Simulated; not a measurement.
System: AlN, space group F-43m (No. 216).

The given structure:
```
CELL_PARAMETERS angstrom
0.00000 2.18490 2.18490
2.18490 0.00000 2.18490
2.18490 2.18490 0.00000
ATOMIC_POSITIONS crystal
Al 0.00000 0.00000 0.00000
N 0.75000 0.75000 0.75000
```

Input of one of the runs behind the figure:
```
crystal:
  lattice:
    - [0.0, 2.206534712, 2.206534712]
    - [2.206534712, 0.0, 2.206534712]
    - [2.206534712, 2.206534712, 0.0]
  atoms:
    - { symbol: Al, position: [0.0, 0.0, 0.0] }
    - { symbol: "N", position: [0.75, 0.75, 0.75] }
basis:
  ecutwfc: 500
kpoints:
  mp_grid: { grid: [10, 10, 10] }
hamiltonian:
  xc: r2scan
scf:
  occupations: { method: gaussian, width: 0.02 }
output:
  forces: true
  stress: true
  eigenvalues: true
```

Command:
```bash
dft run input.yaml --threads 1 --pin off --max-ram 2560MiB --backend cpu --events-out ev --progress --plain --runs-dir out
```

Computed with an electronic-structure code: third-order Birch-Murnaghan fit to density functional energies at scaled volumes of the given relaxed cell, shape and atoms relaxed at each volume (as far as symmetry leaves them free); energies count from the fitted minimum; plane waves with PAW datasets, Γ-centred k mesh. Level: r2SCAN, no spin polarisation.

| setting | value |
| --- | --- |
| wave cutoff | 500 eV |
| k mesh | 10×10×10 |
| occupations | Gaussian |
| smearing width | 0.02 eV |

Predict the energy above the minimum and pressure against volume. The volume takes the values 9.804, 10.117, 10.430, 10.743, 11.056 Å³/atom.

A third-order Birch–Murnaghan fit gives V0 = 10.43 Å³/atom, B0 = 210 GPa and B′ = 3.8. The energy above the minimum is 27.2 meV/atom at volume 9.804 Å³/atom and 22.4 meV/atom at 11.056 Å³/atom; the lowest computed point is at volume 10.430 Å³/atom (0.0 meV/atom). The pressure falls from 14.65 GPa at volume 9.804 Å³/atom to −10.96 GPa at 11.056 Å³/atom, and changes sign near 10.43 Å³/atom.

```
volume (Å³/atom)  energy above the minimum (meV/atom)  pressure (GPa)
           9.804                                 27.2           14.65
          10.117                                  6.5            6.79
          10.430                                  0.0            0.00
          10.743                                  5.9           -5.88
          11.056                                 22.4          -10.96
```

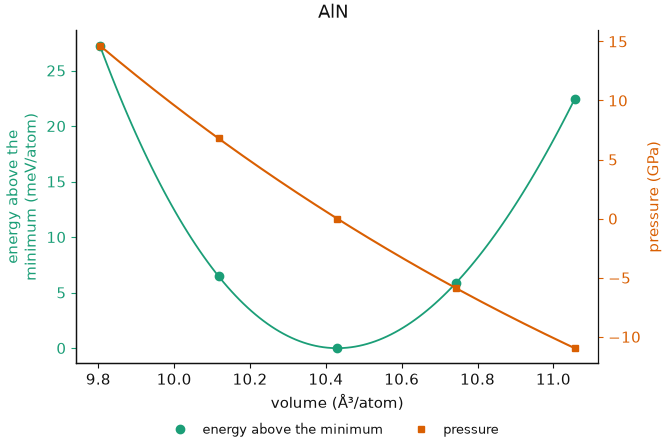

Wall-clock times with 2 atoms in the input, where recorded: r2SCAN single point (4 runs), 2 to 2.6 s each; r2SCAN cell relaxation, 7.2 s. They ran on one thread of Arm Neoverse V2. Each time covers all that its run computed. The hosts were shared, and the program was a development build.
